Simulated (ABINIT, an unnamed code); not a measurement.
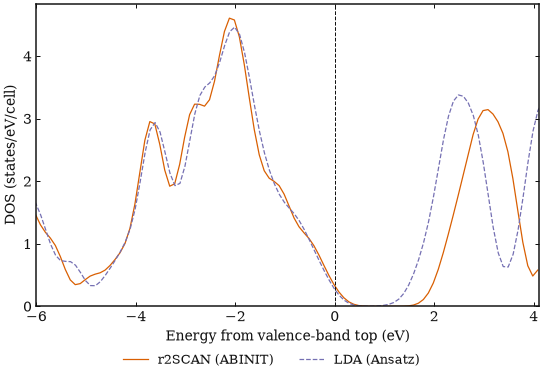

Total densities of states of GaSe, space group R3m (No. 160), 4 atoms in the primitive cell (a = 3.774 Å, c = 26.114 Å (hexagonal axes)), by two methods on the same cell. The DOS curves are built from the levels of the k mesh with Gaussians 0.55 eV wide, which also blur the band edges; ripples of that width can come from the mesh. Each is counted from its own valence-band top.

Question: How do the methods compare?

Answer: r2SCAN (ABINIT) gives a gap of 1.90 eV and LDA (unnamed code) gives a gap of 1.10 eV.

Settings. r2SCAN (ABINIT): JTH PAW PBE v2.0, no spin polarisation, no spin-orbit coupling, 7×7×7 k mesh, 544 eV cutoff, Fermi-Dirac smearing of 0.05 eV (ABINIT 10.8.3 (patched build)). LDA (unnamed code): unnamed-code PAW, no spin polarisation, no spin-orbit coupling, 8×8×8 k mesh, 420 eV cutoff, Fermi-Dirac smearing of 0.05 eV (unnamed code).

Gaps are the smallest over all k points computed. The two runs differ in program as well. Spin-orbit coupling is left out, which matters for Se. The PAW data sets were made with another functional. LDA, GGA and most meta-GGA functionals understate gaps. Most measured crystals of this composition in the Crystallography Open Database have another space group (No. 187).

Wall time with 4 atoms in the input: LDA band structure in the unnamed code, 57 s on one thread of Intel Xeon at 2.3 GHz. The hosts were shared, and the unnamed code was a development build.
